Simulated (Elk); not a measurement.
**SnTe: 7 runs along one coordinate**

System: SnTe (Fm-3m, 2 atoms in the cell).
Method: Kohn-Sham DFT of a periodic cell, LDA, APW+lo converged, no spin polarisation (Elk 11.2.3 (patched build)).

The 7 runs differ only in the geometry, by an even scaling of the cell at fixed fractional positions. The structure derives from an entry of the Crystallography Open Database.

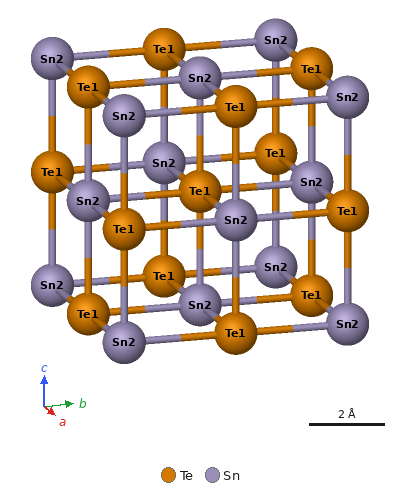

Figure 1. The structure of run 4 (ball-and-stick view of the cell 4 times as large as that of the calculation, set on its symmetry axes, seen slightly off an axis; atoms are numbered from 1 in the order of the input). An atom can appear more than once, as a periodic image.

### Input of run 4
```
tasks
  0

xctype
  3

rgkmax
  10.0

gmaxvr
  20.0

lmaxapw
  10

lmaxo
  8

nrmtscf
  1.5

nxlo
  2

lorbcnd
  .true.

nempty
  8

epspot
  1e-06

epsengy
  1e-05

maxscl
  120

stype
  3

swidth
  0.001837466

tforce
  .true.

sppath
  './'

avec
  0.00000000000 5.95424355978 5.95424355978
  5.95424355978 0.00000000000 5.95424355978
  5.95424355978 5.95424355978 0.00000000000

atoms
  2
  'Te.in'
  1
  0.5000000000 0.5000000000 0.5000000000   0.000 0.000 0.000
  'Sn.in'
  1
  0.0000000000 0.0000000000 0.0000000000   0.000 0.000 0.000

ngridk
  7 7 7
```

Command:
```bash
OMP_NUM_THREADS=2 elk
```

Run 6 has the same physical settings and fractional positions; its lattice vectors (Å) are:
```
   0.000000    3.192313    3.192313
   3.192313    0.000000    3.192313
   3.192313    3.192313    0.000000
```

### Results, with one run withheld

| run | volume per atom (Å³) | free energy per atom, from the lowest run given (meV) | gap on the mesh (eV) |
| --- | --- | --- | --- |
| 1 | 29.404 | 3.79 | 0.64 |
| 2 | 30.030 | 0.00 | 0.68 |
| 3 | 30.656 | 0.57 | 0.67 |
| 4 | 31.281 | 4.80 | 0.66 |
| 5 | 31.907 | 12.54 | 0.66 |
| 6 | 32.532 | ? | ? |
| 7 | 33.158 | 36.59 | 0.66 |

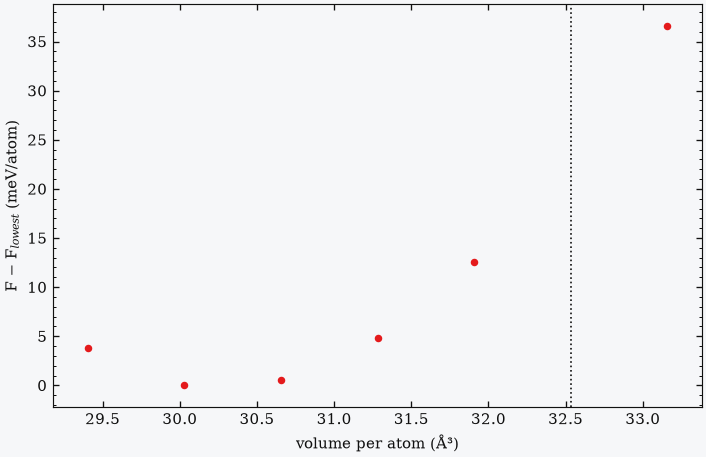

Figure 2. Free energy per atom of the runs given; the dotted line marks run 6.

Estimate the energy of run 6 from the others.

A cubic polynomial in V^(−2/3) (the Birch–Murnaghan form), fitted to the 6 runs given, misses them by at most 0.04 meV per atom. With x = V^(−2/3) − 0.10126 Å⁻², it reads F = 2.7114 − 3453.7 x + 9.9721e+05 x² + 3.2227e+06 x³ (meV per atom). At run 6 it gives 23.21 meV per atom, and the run itself gives 23.20. The fit has its minimum at 30.261 Å³ per atom, where V d²F/dV² gives 50.6 GPa: the bulk modulus at this level, since symmetry fixes the shape and the positions. The gap on the mesh lies between 0.64 eV (run 1) and 0.68 eV (run 2); run 6 has 0.66 eV. These are gaps of this functional on this mesh, which can miss the band edges; they aren't the measured gap.

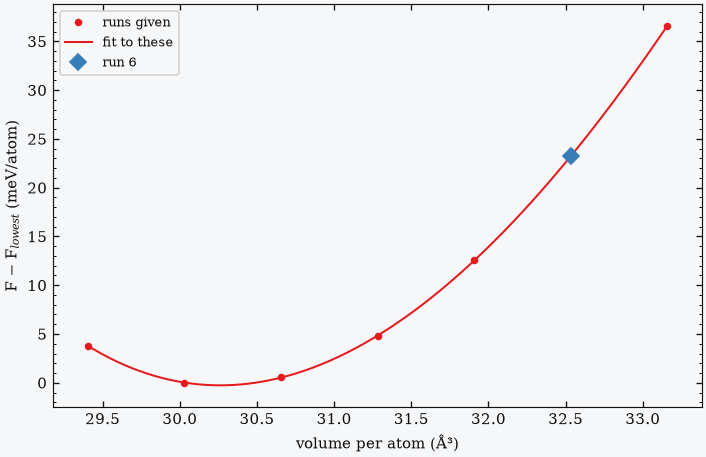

Figure 3. The fit and the withheld run.

### End of the output (run 6)
```
[...]

Charges :
 core                        :    66.00000000
 valence                     :    36.00000000
 interstitial                :    4.070425879
 muffin-tins (core leakage)
  species : 1 (Te)
   atom 1                    :    49.94803194     (  0.4068392645E-03)
  species : 2 (Sn)
   atom 1                    :    47.98154218     (  0.6614167057E-04)
 total in muffin-tins        :    97.92957412
 total calculated charge     :    101.9994976
 total charge                :    102.0000000
 error                       :   0.5023549347E-03

┌──────────────────────────────┐
│ Self-consistent loop stopped │
└──────────────────────────────┘

Warning : core states of species 1 leak from the muffin-tin :   0.4068392645E-03

Wrote STATE.OUT

Forces :
 species :    1 (Te)
  atom :    1
   Hellmann-Feynman          :     0.00000000   -0.00000000    0.00000000
   IBS                       :    -0.00000000    0.00000000   -0.00000000
   total force               :    -0.00000000    0.00000000    0.00000000
   total magnitude           :     0.00000000
 species :    2 (Sn)
  atom :    1
   Hellmann-Feynman          :     0.00000000    0.00000000   -0.00000000
   IBS                       :    -0.00000000   -0.00000000    0.00000000
   total force               :     0.00000000   -0.00000000   -0.00000000
   total magnitude           :     0.00000000
```

The program warns: core states of species 1 leak from the muffin-tin.

Timing: 7 timed runs behind this (LDA equation of state; inputs of 2 atoms) took 28 to 31 s of wall time each (median 29 s), on 2 threads of Arm Neoverse V2. The hosts were shared with other jobs, which can slow a run.
